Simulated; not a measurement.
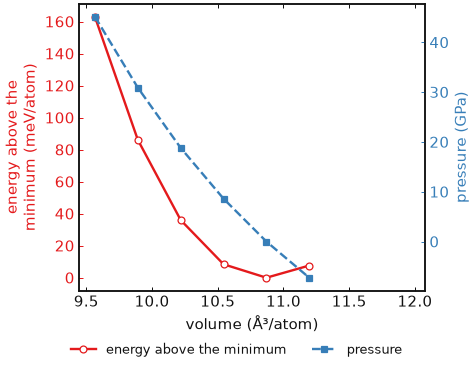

The plot gives the computed energy above the minimum and pressure against volume for IrO₂, space group P4_2/mnm (No. 136).

Cell as given: a = 4.529 Å, b = 4.529 Å, c = 3.180 Å, α = 90.00°, β = 90.00°, γ = 90.00°; 6 atoms.

Calculation: third-order Birch-Murnaghan fit to density functional energies at scaled volumes of the given relaxed cell, shape and atoms relaxed at each volume; energies count from the fitted minimum; plane waves with PAW datasets, Γ-centred k mesh. Level: PBE, no spin polarisation.

- wave cutoff: 420 eV
- k mesh: 8×8×12
- occupations: Gaussian
- smearing width: 0.1 eV

The points at volume 11.522 Å³/atom and 11.957 Å³/atom are left out of the plot. What values does the calculation give there?

```tsv
volume (Å³/atom)	energy above the minimum (meV/atom)	pressure (GPa)
11.522	28.7	-13.31
11.957	74.1	-19.84
```

Keep in mind: no spin polarisation, a magnetic state may lie lower.

Wall times with 6 atoms in the input, where recorded: PBE fixed-volume relaxation (7 runs), 21 to 36 s each on 2 threads; PBE cell relaxation, 41 s on 4 threads. They ran on Intel Xeon Platinum 8259CL (Skylake/Cascade Lake). Each time covers all that its run computed. The hosts were shared, and the program was a development build.
